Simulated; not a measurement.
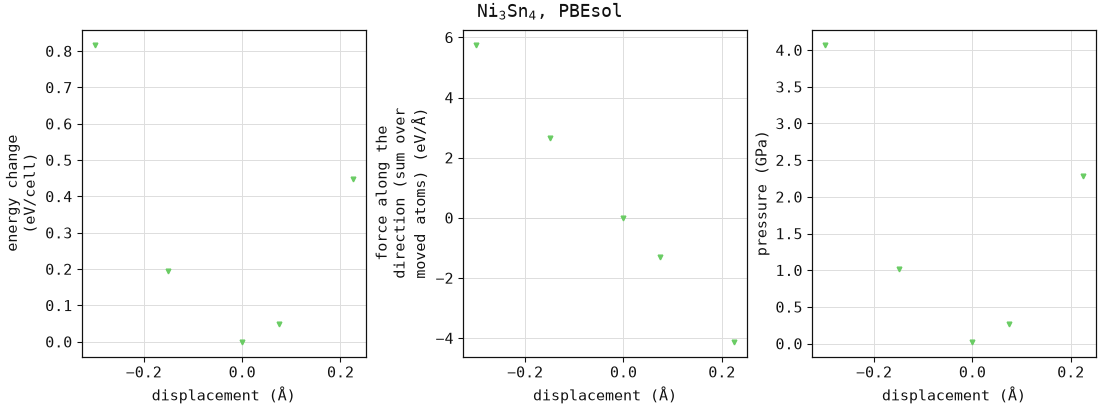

How it was computed, with an electronic-structure code: all atoms of one element of a crystal moved along a line, all else fixed, by plane-wave density functional theory with PAW datasets, free energies less that of the undisturbed cell, pressure positive in compression; scalar-relativistic. Level: PBEsol, no spin polarisation.

wave cutoff 420 eV; k mesh 10×10×8; occupations Gaussian; smearing width 0.15 eV; k shift (0, 0, 0) (mesh steps); start relaxed; moved element Ni; direction (0, 1, 0) (Cartesian unit vector).

Structure:
```xyz
7
Lattice="6.0578 -2.0171 -0.0191 6.0578 2.0171 -0.0191 -1.3557 0.0000 5.0066" Properties=species:S:1:pos:R:3 pbc="T T T"
Ni    0.0000    0.0000    0.0000
Ni    2.1598    0.0000    1.6733
Ni    8.6001    0.0000    3.2950
Sn    0.9749    0.0000    4.0542
Sn    9.7849    0.0000    0.9141
Sn    4.2483    0.0000    3.4233
Sn    6.5116    0.0000    1.5450
```

Energy change, force along the direction (sum over moved atoms) and pressure against displacement for Ni₃Sn₄, space group C2/m (No. 12).

The energy rises on both sides of the starting structure, which is therefore the lowest of these points. The energy change is 0.8180 eV/cell at displacement −0.300 Å and 0.4488 eV/cell at 0.225 Å; the lowest computed point is at displacement 0.000 Å (0.0000 eV/cell). The force along the direction (sum over moved atoms) falls from 5.76 eV/Å at displacement −0.300 Å to −4.12 eV/Å at 0.225 Å, and changes sign near 0.00 Å. The pressure goes from 4.075 GPa at displacement −0.300 Å to 2.280 GPa at 0.225 Å, not monotonically, with a low of 0.026 GPa at 0.000 Å.

Keep in mind: no spin polarisation, a magnetic state may lie lower.

Time and hardware: 5 of the runs behind this (PBEsol single point; inputs of 7 atoms) took 82 to 98 s of wall time each (median 85 s), on 2 threads of Arm Neoverse V2. Launch command: `dft run input.yaml --threads 2 --pin off --max-ram 5120MiB --backend cpu --events-out ev --progress --plain --runs-dir out`. The hosts were shared, and the program was a development build.
